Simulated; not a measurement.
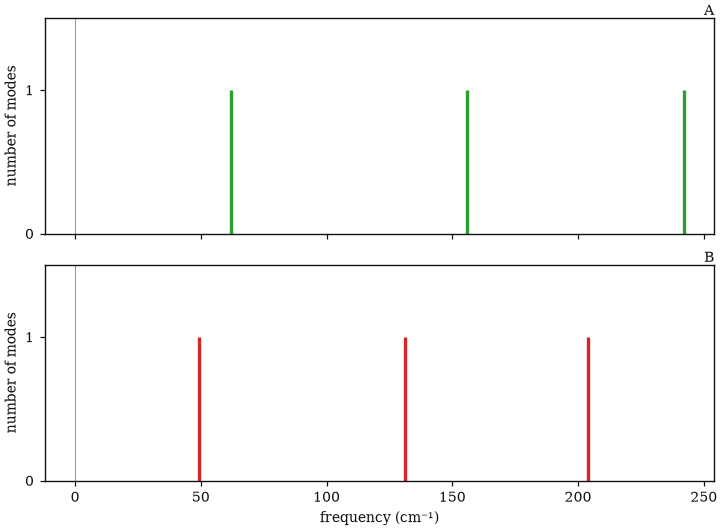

The figure compares two calculations of the zone-centre optical phonon frequencies (the three acoustic modes are left out). The first is for Ga, space group C2/c (No. 15).

Cell as given: a = 4.113 Å, b = 4.113 Å, c = 3.255 Å, α = 91.18°, β = 91.18°, γ = 141.81°; 2 atoms.

How it was computed, with an electronic-structure code: harmonic phonon frequencies at the zone centre with atoms at rest in the given cell, without the long-range term of polar modes, the three translations left out, imaginary frequencies are negative; plane waves with PAW datasets, Γ-centred k mesh. Level: LDA, no spin polarisation.

wave cutoff 420 eV; k mesh 16×16×12; occupations Fermi–Dirac; smearing width 0.15 eV; volume relative to the relaxed cell 0.98; phonon method linear response.

In the second, the cell is compressed by 8.9 % in volume, to 15.47 Å³/atom, with its shape relaxed.

### Which of A and B is the second calculation, and what did the change do?

A. The highest mode rises from 204.0 to 242.0 cm⁻¹ (+19 %) and the lowest optical mode rises from 49.3 to 61.9 cm⁻¹ (+26 %). The shift of the highest mode amounts to a Grüneisen parameter of 1.82.

For both, limits of the calculation: metal sensitive to the k mesh.

Cost: of two timed runs behind this (LDA phonon), the shorter needed 3.5 min of wall time and the longer 3.7 min, on one thread of Arm Neoverse V1. Launch command: `dft run input.yaml --threads 1 --pin off --max-ram 3072MiB --backend cpu --events-out ev --progress --plain --runs-dir out`. The hosts were shared, and the program was a development build.
